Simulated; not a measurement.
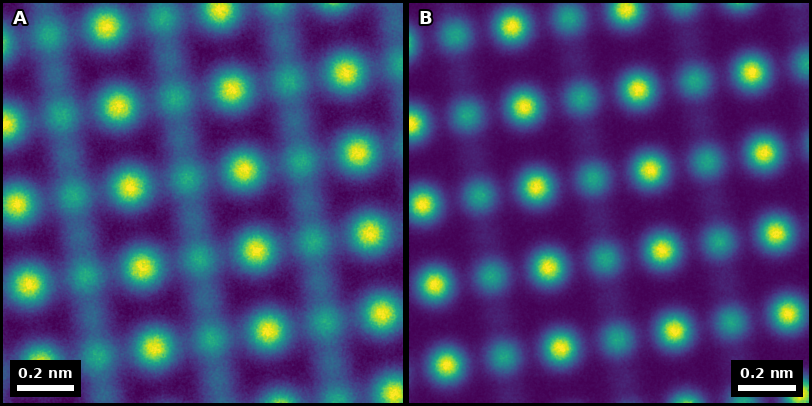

Two simulated images of the same area of BaNbNO2 (P4/mmm, No. 123) along [110], with a probe of 1.00 Å. One is incoherent Z contrast (Z^1.6 per atom), the other the projected potential of neutral atoms blurred by the probe (iDPC-like, thin sample). Brightness is counted from the darkest point of the image. Shot noise was added. Atomic positions: the end point of a relaxation with DFT PBEsol, scalar-relativistic, plane waves, PAW.

Q: Which panel is which, and how can one tell?

B is the Z-contrast image and A the potential image. The columns of 2 O per repeat reach about 8 % of the brightest peak (1 Ba + 1 N) in B but about 32 % in A, mainly since the potential grows much more slowly with atomic number.

The PBEsol cell relaxation behind this (5 atoms in its input) took 50 s of wall time on 2 threads of Intel Xeon at 2.7 GHz, with a peak memory of 0.55 GiB. The host was shared, and the program was a development build.
